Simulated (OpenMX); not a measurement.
## PtS₂: 7 runs along one coordinate

System: PtS₂ (P-3m1, 3 atoms in the cell).
Method: Kohn-Sham DFT of a periodic cell, LDA, OpenMX 2013 LDA set, no spin polarisation (OpenMX 3.8.5).

The 7 runs differ only in the geometry, by an even scaling of the cell at fixed fractional positions. The structure derives from an entry of the Crystallography Open Database.

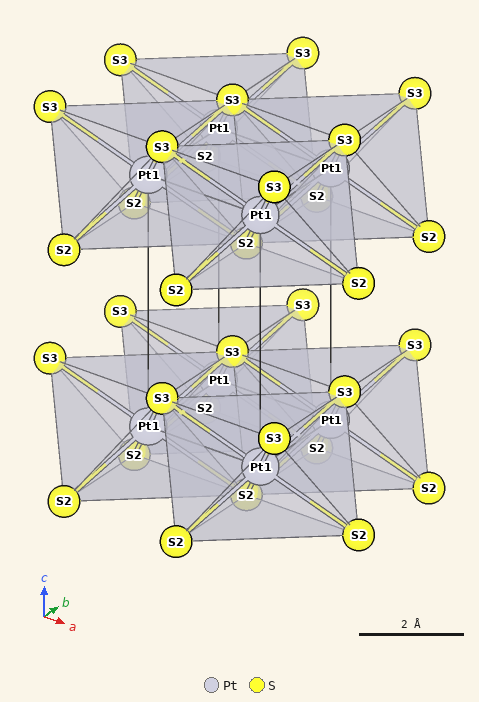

Figure 1. The structure of run 4 (polyhedral view of the cell of the calculation, seen slightly off an axis; polyhedra are completed across the faces of the cell; atoms are numbered from 1 in the order of the input).

## Input of run 4
```
System.CurrrentDirectory             ./
System.Name                          PtS2
DATA.PATH                            ./DFT_DATA13
level.of.stdout                      1
level.of.fileout                     1
Species.Number                       2
<Definition.of.Atomic.Species
  Pt  Pt7.0-s3p2d2f1         Pt_CA13
  S   S7.0-s2p2d1f1          S_CA13
Definition.of.Atomic.Species>

Atoms.Number                         3
Atoms.SpeciesAndCoordinates.Unit     FRAC
<Atoms.SpeciesAndCoordinates
    1  Pt    0.0000000000    0.0000000000    0.0000000000   8.000  8.000
    2  S     0.6666666667    0.3333333333    0.7730000000   3.000  3.000
    3  S     0.3333333333    0.6666666667    0.2270000000   3.000  3.000
Atoms.SpeciesAndCoordinates>

Atoms.UnitVectors.Unit               Ang
<Atoms.UnitVectors
     3.5432000000    0.0000000000    0.0000000000
    -1.7716000000    3.0685012107    0.0000000000
     0.0000000000    0.0000000000    5.0388000000
Atoms.UnitVectors>

scf.XcType                           LDA
scf.SpinPolarization                 off
scf.ElectronicTemperature            580.226
scf.energycutoff                     400.0
scf.maxIter                          100
scf.EigenvalueSolver                 band
scf.Kgrid                            9 9 5
scf.Mixing.Type                      rmm-diisk
scf.Init.Mixing.Weight               0.05
scf.Min.Mixing.Weight                0.001
scf.Max.Mixing.Weight                0.3
scf.Mixing.History                   25
scf.Mixing.StartPulay                8
scf.criterion                        1.0e-8
scf.stress.tensor                    on
MD.Type                              nomd
Band.dispersion                      on
Band.Nkpath                          9
<Band.kpath
   16   0.000000  0.000000  0.000000    0.500000  0.000000  0.000000  G M
   10   0.500000  0.000000  0.000000    0.333333  0.333333  0.000000  M K
   19   0.333333  0.333333  0.000000    0.000000  0.000000  0.000000  K G
   10   0.000000  0.000000  0.000000    0.000000  0.000000  0.500000  G A
   16   0.000000  0.000000  0.500000    0.500000  0.000000  0.500000  A L
   10   0.500000  0.000000  0.500000    0.333333  0.333333  0.500000  L H
   19   0.333333  0.333333  0.500000    0.000000  0.000000  0.500000  H A
   10   0.500000  0.000000  0.500000    0.500000  0.000000  0.000000  L M
   10   0.333333  0.333333  0.000000    0.333333  0.333333  0.500000  K H
Band.kpath>
```

Command:
```bash
openmx PtS2.dat -nt 1 > PtS2.std
```

Lattice vectors (Å) and fractional positions of run 4:
```
   3.543200    0.000000    0.000000
  -1.771600    3.068501    0.000000
   0.000000    0.000000    5.038800
Pt  0.000000  0.000000  0.000000
S   0.666667  0.333333  0.773000
S   0.333333  0.666667  0.227000
```

Run 6 has the same physical settings and fractional positions; its lattice vectors (Å) are:
```
   3.589826    0.000000    0.000000
  -1.794913    3.108881    0.000000
   0.000000    0.000000    5.105108
```

## Results, with one run withheld

```tsv
run	volume per atom (Å³)	free energy per atom, from the lowest run given (meV)	gap on the mesh (eV)
1	17.165	91.68	1.00
2	17.531	55.17	0.97
3	17.896	28.45	0.95
4	18.261	10.30	0.93
5	18.626	0.00	0.90
6	18.992	?	?
7	19.357	0.03	0.86
```

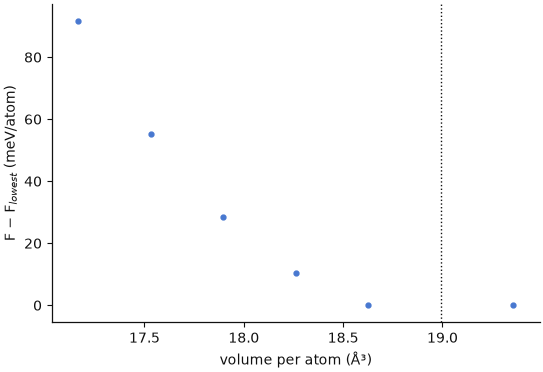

Figure 2. Free energy per atom of the runs given; the dotted line marks run 6.

What should run 6 give?

A cubic polynomial in V^(−2/3) (the Birch–Murnaghan form), fitted to the 6 runs given, misses them by at most 0.03 meV per atom. With x = V^(−2/3) − 0.14498 Å⁻², it reads F = 16.566 + 8866.7 x + 9.9705e+05 x² + 5.7058e+05 x³ (meV per atom). At run 6 it gives −3.20 meV per atom, and the run itself gives −3.17. The fit has its minimum at 18.985 Å³ per atom, where V d²F/dV² gives 147 GPa. Cell shape and fractional positions are held, so this is the stiffness under even scaling; the relaxed bulk modulus wasn't computed and can be far lower in a crystal of layers, chains or molecules like this one. The gap on the mesh goes, without turning, from 1.00 eV in run 1 to 0.86 eV in run 7; run 6 has 0.88 eV. These are gaps of this functional on this mesh, which can miss the band edges; they aren't the measured gap.

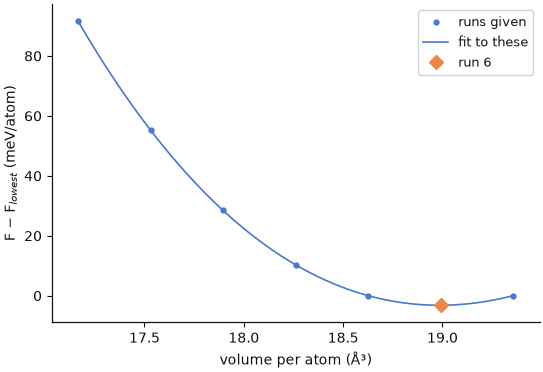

Figure 3. The fit and the withheld run.

## Some lines of the output (run 6)
```
[...]
  Cell_Volume =    384.484585961872 (Bohr^3)
        Total energy (Hartree) at MD = 1
   kloop=0
   kloop=1
   kloop=202
```

Notes: Spin–orbit coupling is left out, which matters for Pt. With a small basis of atomic orbitals these values can differ much from converged plane-wave results.

Wall times with 3 atoms in the input: LDA single point (6 runs), 2.2 to 2.5 min each; LDA band structure, 2.5 min. They ran on one thread of Arm Neoverse V2. The times give a sense of scale, and aren't a controlled comparison. The hosts were shared with other jobs, which can slow a run.
